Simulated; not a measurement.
**CO: a changed input and its effect**

System: CO (P4/nmm, 4 atoms in the cell).
Method of the first run: DFT PBE, scalar-relativistic, plane waves, PAW, no spin polarisation.

The structure was made by swapping elements on the sites of another compound; it need not be a known phase. Text and figures count atoms from 1; the logs count them from 0 in places.

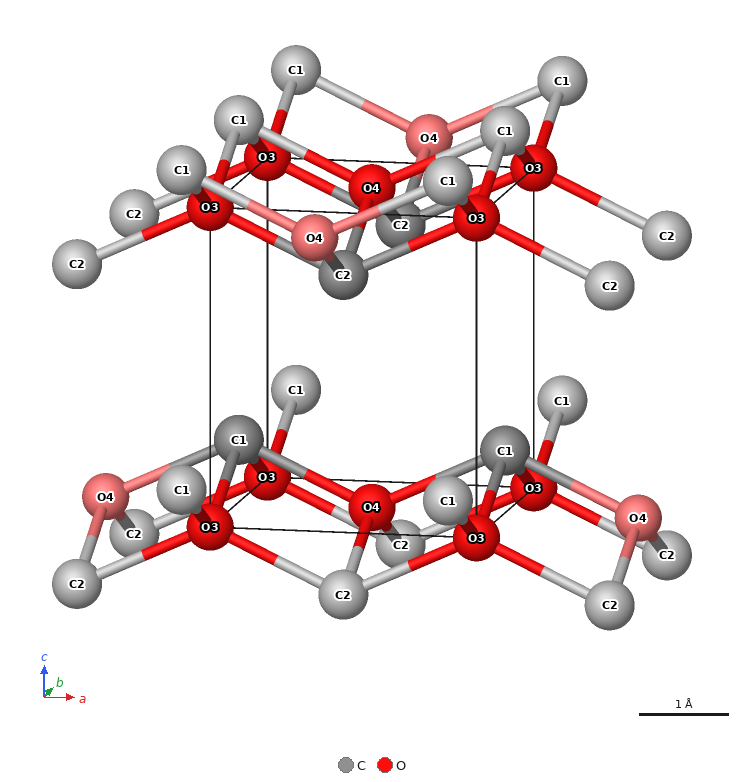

The structure as given in the input (ball-and-stick view of the cell of the calculation, seen slightly off an axis; neighbours outside the cell are drawn fainter; atoms are numbered from 1 in the order of the input). Near neighbours in the crystal (not all of them lie inside the picture): C has 4 O at 1.69 Å; O has 4 C at 1.69 Å.

### The input, the first run
```yaml
crystal:
  lattice:
    - [3.0675200701, 0.0, 0.0]
    - [0.0, 3.0675200701, 0.0]
    - [0.0, 0.0, 3.6651120206]
  atoms:
    - { symbol: C, position: [0.0, 0.5, 0.1946348151] }
    - { symbol: C, position: [0.5, 0.0, 0.8053651849] }
    - { symbol: O, position: [0.0, 0.0, 0.0] }
    - { symbol: O, position: [0.5, 0.5, 0.0] }
basis:
  ecutwfc: 420
kpoints:
  mp_grid: { grid: [14, 14, 12] }
hamiltonian:
  xc: pbe
scf:
  occupations: { method: gaussian, width: 0.1 }
output:
  forces: true
  stress: true
  eigenvalues: true
  populations: true
```

Command:
```bash
dft run input.yaml --threads 1 --pin off --max-ram 1331MiB --backend cpu --events-out ev --progress --plain --runs-dir out
```

Hardware: 1 thread of an x86-64 CPU, shared host.

### Output, shortened to warnings, some set-up lines, iterations and results (the first run)
```
Basis set: ecut = 420 eV, 661 PW (Γ), exchange–correlation on 48×48×50 points (8 copies of the dense FFT grid, shifted against one another)
Symmetry: 16 space group operations
k-points: 252 of 2352
Initial density: superposition of atomic densities (neutral atoms: chi_scale 0, normalization atom), corrected by the library's trained network
[...]
SCF iter   1: F=—  HF=-1624.114944 eV  |F-HF|=—  |Δ(HF+E_count)|=         —  Δρ=3.35e-2  dr2=3.37e-1  ethr=1.77e-3  ⟨swp⟩=4.8  Hψ=16977  notcnv=0
SCF iter   2: F=—  HF=-1624.076248 eV  |F-HF|=—  |Δ(HF+E_count)|=   3.87e-2  Δρ=2.04e-2  dr2=1.50e-1  ethr=1.68e-3  ⟨swp⟩=1.0  Hψ=5544  notcnv=0
SCF iter   3: F=—  HF=-1624.044245 eV  |F-HF|=—  |Δ(HF+E_count)|=   3.20e-2  Δρ=2.86e-3  dr2=1.16e-3  ethr=7.52e-4  ⟨swp⟩=2.1  Hψ=6101  notcnv=0
SCF iter   4: F=—  HF=-1624.044442 eV  |F-HF|=—  |Δ(HF+E_count)|=   1.97e-4  Δρ=7.12e-4  dr2=1.43e-4  ethr=5.81e-6  ⟨swp⟩=2.2  Hψ=7738  notcnv=0
SCF iter   5: F=—  HF=-1624.044391 eV  |F-HF|=—  |Δ(HF+E_count)|=   5.10e-5  Δρ=6.84e-5  dr2=6.08e-7  ethr=7.17e-7  ⟨swp⟩=2.8  Hψ=5884  notcnv=0
SCF iter   6: F=—  HF=-1624.044374 eV  |F-HF|=—  |Δ(HF+E_count)|=   1.63e-5  Δρ=1.05e-5  dr2=2.14e-8  ethr=5.00e-10  ⟨swp⟩=5.3  Hψ=16313  notcnv=0
SCF iter   7: F=-1624.044374 eV  HF=-1624.044374 eV  |F-HF|=5.62e-11  |Δ(HF+E_count)|=   2.45e-8  Δρ=1.35e-6  dr2=4.20e-10  ethr=1.07e-10  ⟨swp⟩=2.0  Hψ=11452  notcnv=0
SCF 1 converged in 7 iterations: F = -1624.044374 eV  dr2 = 4.20e-10
SCF converged after 7 iterations
Free energy (F): -1624.044374 eV
Harris-Foulkes:  -1624.044374 eV  (|F-HF|=5.62e-11)
Internal energy: -1624.038899 eV  (E = F + TS)
E sigma→0 (E₀):  -1624.041637 eV
Entropy (-TS):   -0.005475 eV (-1.369 meV/atom)
Fermi energy:    6.976024 eV
--- Per-component energies (eV) ---
  E_band       = -55.174051
  E_kinetic    = 505.652489
  E_local      = -1049.216105  (includes V_loc(G=0)·N_el)
  E_nonlocal   = 152.793886
  E_hartree    = 357.208753
  E_xc         = -238.276416
  E_vxc        = -300.371260  (∫ρ·V_xc dr)
  E_paw        = -509.498822  (= ΣΔE_a)
  E_vpaw       = -78.454610  (= ΣTr[D̂ρ^β])
  E_aug_tail   = 0.004682  (compensation charges beyond the density's cutoff)
  E_ewald      = -842.707366
  E_smearing   = -0.005475  (= −TS)
  E_closure    = -0.000000  (closes the sum)
  Σ components = -1624.044374   (vs F -1624.044374, Δ=0.00e0)
--- Forces (eV/Å), atoms counted from 1 ---
  atom   1  C      0.00000000     0.00000000     0.29701108
  atom   2  C      0.00000000     0.00000000    -0.29701108
  atom   3  O      0.00000000     0.00000000    -0.00000000
  atom   4  O      0.00000000     0.00000000     0.00000000
  max |Σ_I F_I| component: 0.00e0 eV/Å
--- Stress (GPa, compression-positive) ---
        7.195819       0.000000       0.000000
        0.000000       7.195819       0.000000
        0.000000       0.000000       2.532921
  P = ⅓ Tr σ = 5.6415 GPa (56.415 kbar)
--- Löwdin populations: 4 sites ---
  site symbol       q [e]
     0      C      3.8544
     1      C      3.8544
     2      O      6.0929
     3      O      6.0929
  spilling = 0.005268 (of n_electrons = 20.000000)
```

For the second run the input was changed thus:
```diff
-  mp_grid: { grid: [14, 14, 12] }
+  mp_grid: { grid: [6, 6, 6] }
-  populations: true
```

How does the second run compare with the first run?

The free energy of the second run is 8.1 meV per atom lower, which measures how much it depends on this numerical setting. The pressure goes from 5.64 to 5.39 GPa. The largest force goes from 0.297 to 0.177 eV/Å. The SCF takes 6 iterations against 7. The irreducible k-points go from 252 to 40.

### Output, shortened to warnings, some set-up lines, iterations and results (the second run)
```
Basis set: ecut = 420 eV, 661 PW (Γ), exchange–correlation on 48×48×50 points (8 copies of the dense FFT grid, shifted against one another)
Symmetry: 16 space group operations
k-points: 40 of 216
Initial density: superposition of atomic densities (neutral atoms: chi_scale 0, normalization atom), corrected by the library's trained network
[...]
SCF iter   1: F=—  HF=-1624.149052 eV  |F-HF|=—  |Δ(HF+E_count)|=         —  Δρ=3.47e-2  dr2=3.51e-1  ethr=1.77e-3  ⟨swp⟩=4.8  Hψ=2689  notcnv=0
SCF iter   2: F=—  HF=-1624.082912 eV  |F-HF|=—  |Δ(HF+E_count)|=   6.61e-2  Δρ=1.11e-2  dr2=3.52e-2  ethr=1.76e-3  ⟨swp⟩=2.0  Hψ=1028  notcnv=0
SCF iter   3: F=—  HF=-1624.076863 eV  |F-HF|=—  |Δ(HF+E_count)|=   6.05e-3  Δρ=1.59e-3  dr2=6.34e-4  ethr=1.76e-4  ⟨swp⟩=2.1  Hψ=764  notcnv=0
SCF iter   4: F=—  HF=-1624.076916 eV  |F-HF|=—  |Δ(HF+E_count)|=   5.37e-5  Δρ=2.56e-4  dr2=1.10e-5  ethr=3.17e-6  ⟨swp⟩=2.6  Hψ=845  notcnv=0
SCF iter   5: F=—  HF=-1624.076905 eV  |F-HF|=—  |Δ(HF+E_count)|=   1.16e-5  Δρ=1.34e-5  dr2=1.91e-8  ethr=5.48e-8  ⟨swp⟩=2.1  Hψ=853  notcnv=0
SCF iter   6: F=-1624.076905 eV  HF=-1624.076905 eV  |F-HF|=4.54e-10  |Δ(HF+E_count)|=   2.28e-8  Δρ=2.04e-6  dr2=4.06e-10  ethr=9.57e-11  ⟨swp⟩=2.2  Hψ=1950  notcnv=0
SCF 1 converged in 6 iterations: F = -1624.076905 eV  dr2 = 4.06e-10
SCF converged after 6 iterations
Free energy (F): -1624.076905 eV
Harris-Foulkes:  -1624.076905 eV  (|F-HF|=4.54e-10)
Internal energy: -1624.073018 eV  (E = F + TS)
E sigma→0 (E₀):  -1624.074962 eV
Entropy (-TS):   -0.003887 eV (-0.972 meV/atom)
Fermi energy:    6.893062 eV
--- Per-component energies (eV) ---
  E_band       = -55.201268
  E_kinetic    = 505.626345
  E_local      = -1049.217389  (includes V_loc(G=0)·N_el)
  E_nonlocal   = 152.765959
  E_hartree    = 357.215649
  E_xc         = -238.283181
  E_vxc        = -300.380563  (∫ρ·V_xc dr)
  E_paw        = -509.477715  (= ΣΔE_a)
  E_vpaw       = -78.431283  (= ΣTr[D̂ρ^β])
  E_aug_tail   = 0.004680  (compensation charges beyond the density's cutoff)
  E_ewald      = -842.707366
  E_smearing   = -0.003887  (= −TS)
  E_closure    = -0.000000  (closes the sum)
  Σ components = -1624.076905   (vs F -1624.076905, Δ=0.00e0)
--- Forces (eV/Å), atoms counted from 1 ---
  atom   1  C      0.00000000     0.00000000     0.17664769
  atom   2  C      0.00000000     0.00000000    -0.17664769
  atom   3  O      0.00000000     0.00000000     0.00000000
  atom   4  O      0.00000000     0.00000000    -0.00000000
  max |Σ_I F_I| component: 0.00e0 eV/Å
--- Stress (GPa, compression-positive) ---
        7.114285       0.000000       0.000000
        0.000000       7.114285       0.000000
        0.000000       0.000000       1.938452
  P = ⅓ Tr σ = 5.3890 GPa (53.890 kbar)
```

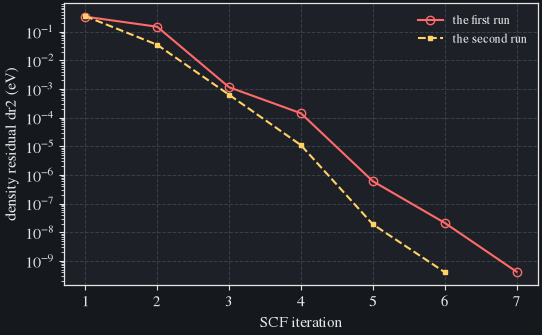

Convergence of the two runs: density residual dr2 against the SCF iteration. The first run takes 7 iterations in all, and the second run takes 6.

### The two runs side by side

| quantity | the first run | the second run |
| --- | --- | --- |
| outcome | converged | converged |
| free energy per atom (eV) | −406.0111 | −406.0192 |
| energy per atom, smearing taken to zero (eV) | −406.0104 | −406.0187 |
| gap on the mesh (eV) | 0.00 | 0.00 |
| pressure (GPa) | 5.64 | 5.39 |
| largest force (eV/Å) | 0.297 | 0.177 |
| SCF iterations | 7 | 6 |
| irreducible k-points | 252 | 40 |
| plane waves at Γ | 661 | 661 |
| wall time (shared host) | 26 s | 4.4 s |
